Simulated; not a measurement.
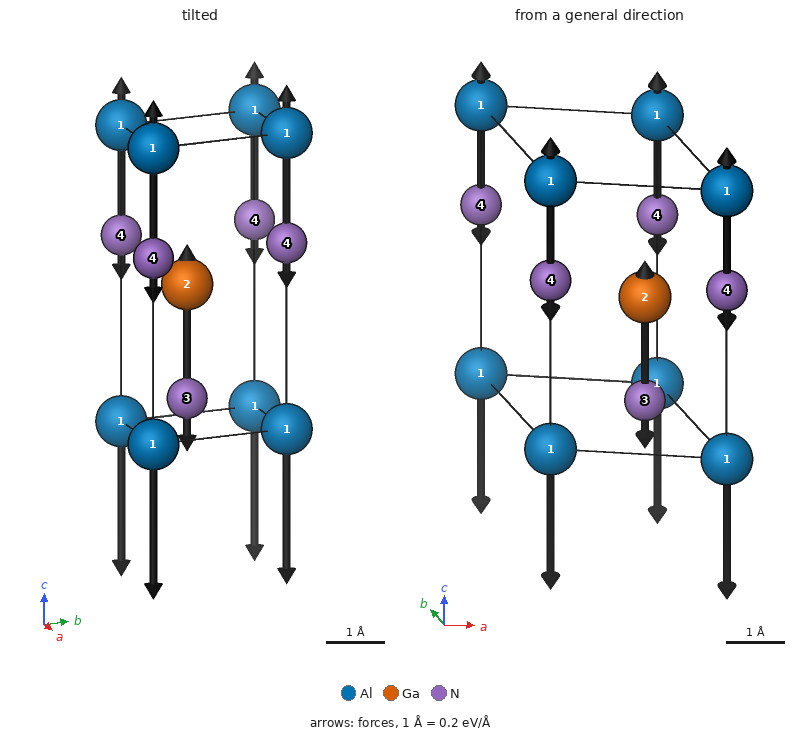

Spheres-only drawing of the structure, looking slightly off an axis and from a general direction. The lines enclose the simulation cell; boundary atoms appear with their images. The arrows are the computed forces on the atoms.

System: AlGaN₂. Calculation details: DFT r2SCAN, scalar-relativistic, plane waves, PAW; an energy cutoff of 500 eV, k-points on a 12×12×6 grid, Gaussian smearing of 0.05 eV, no spin polarisation.

**Would an optimiser stop at this geometry?**

No. The atoms still feel forces of up to about 0.51 eV/Å, far above a usual threshold of 0.01 to 0.03 eV/Å.

**Average the force magnitudes by element.**

Mean magnitudes: about Al 0.46 eV/Å, Ga 0.51 eV/Å, N 0.48 eV/Å.

It goes back to a structure listed in the Materials Project. The cell was then strained or its atoms displaced on purpose. An electronic-structure calculation with the program was run on it.

Time and hardware: the r2SCAN single point behind this (4 atoms in its input) took 27 s on one thread of Intel Xeon at 2.5 GHz (Skylake/Cascade Lake), with a peak memory of 0.52 GiB. The host was shared with other jobs. The program was a development build.
